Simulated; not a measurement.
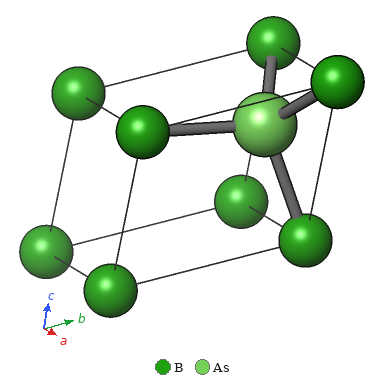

System: BAs, space group F-43m (No. 216). The picture shows the cell.

Structure:
```yaml
crystal:
  lattice:
    - [0.00000, 2.38850, 2.38850]
    - [2.38850, 0.00000, 2.38850]
    - [2.38850, 2.38850, 0.00000]
  atoms:
    - { symbol: B, position: [0.00000, 0.00000, 0.00000] }
    - { symbol: As, position: [0.75000, 0.75000, 0.75000] }
```

How it was computed, with an electronic-structure code: biaxial strain in the xy plane and strain along z of a crystal, fractional coordinates fixed, by plane-wave density functional theory with PAW datasets, free energies less that of the undisturbed cell. Level: PBE, no spin polarisation.

wave cutoff 420 eV; k mesh 10×10×10; occupations Gaussian; smearing width 0.05 eV; k shift (0, 0, 0) (mesh steps); start as given.

Predict the map of the energy change over strain zz and strain xx = yy. The grid: strain zz −0.08, −0.04, 0, 0.04, 0.08 ; strain xx = yy −0.08, −0.04, 0, 0.04, 0.08.

At the origin the energy is lower than all eight neighbouring grid points, so a minimum lies at or close to the given structure. The energy change is least, 0 meV/atom, at strain zz of 0 and strain xx = yy of 0, and largest, 500 meV/atom, at strain zz of −0.08 and strain xx = yy of −0.08. Near the origin the softest direction lies along strain zz, turned by about 17° so that strain xx = yy takes the opposite sign; the curvature across the valley is 3.2 times that along it.

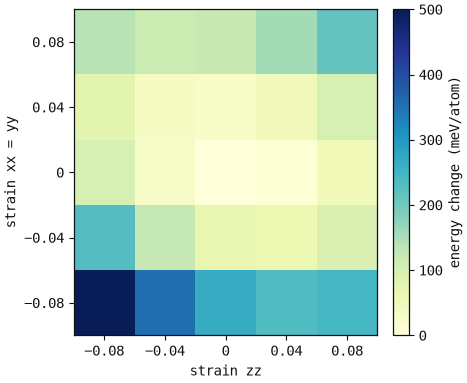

Limits of the calculation: gap closes along the scan on a mesh chosen for the insulator; reference crystal is not relaxed.

Cost: 25 of the runs behind this (PBE single point; inputs of 2 atoms) took 1.9 to 5.7 s of wall time each (median 3.9 s), on one thread of AMD EPYC (Zen 3) or Arm Neoverse V1. Launch command: `dft run input.yaml --threads 1 --pin off --max-ram 2560MiB --backend cpu --events-out ev --progress --plain --runs-dir out`. The hosts were shared with other jobs. The program was a development build.
